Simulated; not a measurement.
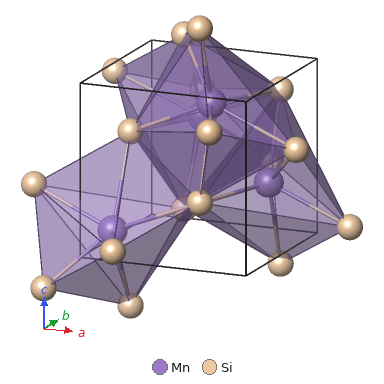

System: MnSi, space group P2_13 (No. 198). The picture shows the cell.

Input file:
```
crystal:
  lattice:
    - [4.5169051277, 0.0, 0.0]
    - [0.0, 4.5169051277, 0.0]
    - [0.0, 0.0, 4.5169051277]
  atoms:
    - { symbol: Mn, position: [0.1364924732, 0.1364924732, 0.1364924732], spin: 1.05 }
    - { symbol: Mn, position: [0.3635075268, 0.8635075268, 0.6364924732], spin: 1.05 }
    - { symbol: Mn, position: [0.6364924732, 0.3635075268, 0.8635075268], spin: 1.05 }
    - { symbol: Mn, position: [0.8635075268, 0.6364924732, 0.3635075268], spin: 1.05 }
    - { symbol: Si, position: [0.8451708945, 0.8451708945, 0.8451708945] }
    - { symbol: Si, position: [0.6548291055, 0.1548291055, 0.3451708945] }
    - { symbol: Si, position: [0.3451708945, 0.6548291055, 0.1548291055] }
    - { symbol: Si, position: [0.1548291055, 0.3451708945, 0.6548291055] }
basis:
  ecutwfc: 420
kpoints:
  mp_grid: { grid: [8, 8, 8] }
hamiltonian:
  xc: pbe
scf:
  occupations: { method: gaussian, width: 0.2 }
output:
  forces: true
  stress: true
  eigenvalues: true
  populations: true
magnetization:
  spin_polarized: true
elastic:
  mode: relaxed_ion
  amplitude: 0.005
  stencil: two_point
```

Launched with:
```bash
dft run input.yaml --threads 1 --pin off --max-ram 2560MiB --backend cpu --events-out ev --progress --plain --runs-dir out
```

Calculation: elastic stress-strain coefficients at zero temperature from small strains of the given cell, Voigt order xx yy zz yz xz xy, Cartesian axes of the cell vectors; plane waves with PAW datasets, Γ-centred k mesh. Level: PBE, collinear spin. The state reached is ferromagnetic.

- wave cutoff: 420 eV
- k mesh: 8×8×8
- occupations: Gaussian
- smearing width: 0.2 eV
- ions: relaxed
- strain amplitude: 0.005

Describe the result: the sound velocities against the direction of travel in the xy plane, from the elastic constants and the density.

Along x the longitudinal wave runs at 8.06 km/s and the transverse ones at 4.89 and 4.89 km/s, the same along y and z; along x + y they run at 8.11, 4.89 and 4.81 km/s (density 5.98 g/cm³). Over all directions E runs from 339 to 348 GPa, a ratio of 1.03, so the solid is nearly isotropic. E is 339 GPa along x, y and z alike, and 348 GPa along the body diagonal x + y + z. The Hill averages are K = 205 GPa and G = 141 GPa, Poisson's ratio 0.22; K/G = 1.45, below Pugh's empirical 1.75, a sign of brittle behaviour.

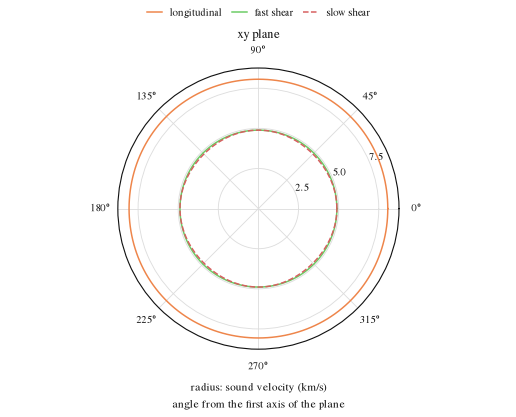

Note: metal sensitive to the k mesh.

Run time: the PBE elastic-constant run behind this (8 atoms in its input) needed 23 min of wall time on one thread of Intel Xeon 6975P-C (Granite Rapids), with a peak memory of 1.3 GiB. The host was shared, and the program was a development build.
